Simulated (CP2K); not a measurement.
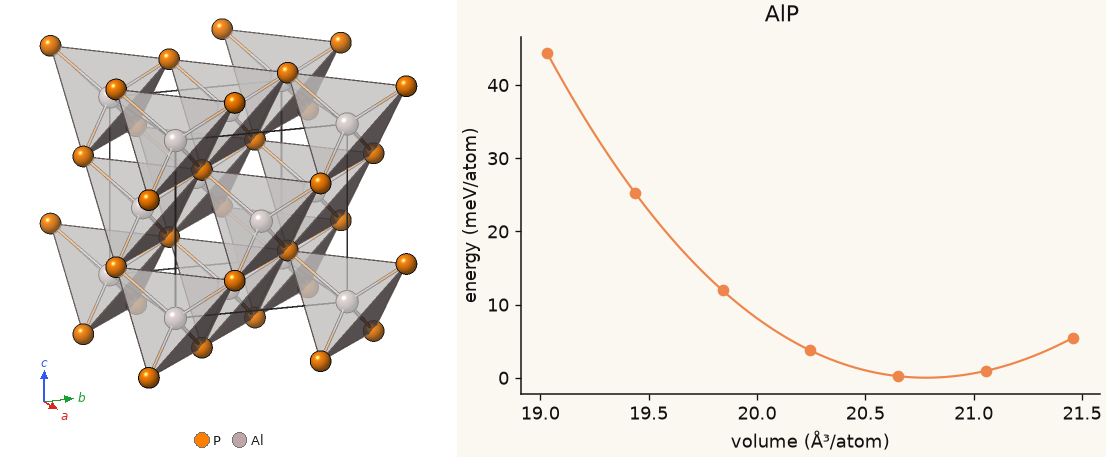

Caption: Energy against volume for AlP, space group F-43m (No. 216). The conventional cell is drawn beside the plot.

A third-order Birch–Murnaghan fit gives V0 = 20.78 Å³/atom, B0 = 83.3 GPa and B′ = 4.1. The energy is 44.38 meV/atom at volume 19.03 Å³/atom and 5.49 meV/atom at 21.46 Å³/atom; the lowest computed point is at volume 20.65 Å³/atom (0.21 meV/atom).

Computed with CP2K 2026.2: DFT in Gaussian orbitals with a plane-wave density, no spin polarisation; energies at scaled volumes of the given cell, shape and fractions fixed, counted from the fit's minimum, third-order Birch-Murnaghan fit. Level: PBEsol.

```tsv
setting	value
k mesh	8×8×8
occupations	Fermi–Dirac
smearing width	0.05 eV
potentials	GTH PBE with UZH TZVP basis
density cutoff	6123 eV
program settings	ngrids 4, basis sets P TZVP-MOLOPT-PBE-GTH-q5, basis sets Al TZVP-MOLOPT-PBE-GTH-q3, cutoff ry 450 Ry, rel cutoff ry 60 Ry
```

Structure:
```cif
data_structure
_symmetry_space_group_name_H-M 'P 1'
_symmetry_Int_Tables_number 1
_cell_length_a 3.8544
_cell_length_b 3.8544
_cell_length_c 3.8544
_cell_angle_alpha 60.000
_cell_angle_beta 60.000
_cell_angle_gamma 60.000
_cell_volume 40.49
loop_
_atom_site_label
_atom_site_type_symbol
_atom_site_fract_x
_atom_site_fract_y
_atom_site_fract_z
_atom_site_occupancy
P1 P 0.75000 0.75000 0.75000 1
Al1 Al 0.00000 0.00000 0.00000 1
```

Timing: the PBEsol equation of state behind this (2 atoms in its input) took 85 s of wall time on 2 threads of Arm Neoverse V2. The host was shared, so the time is rough.
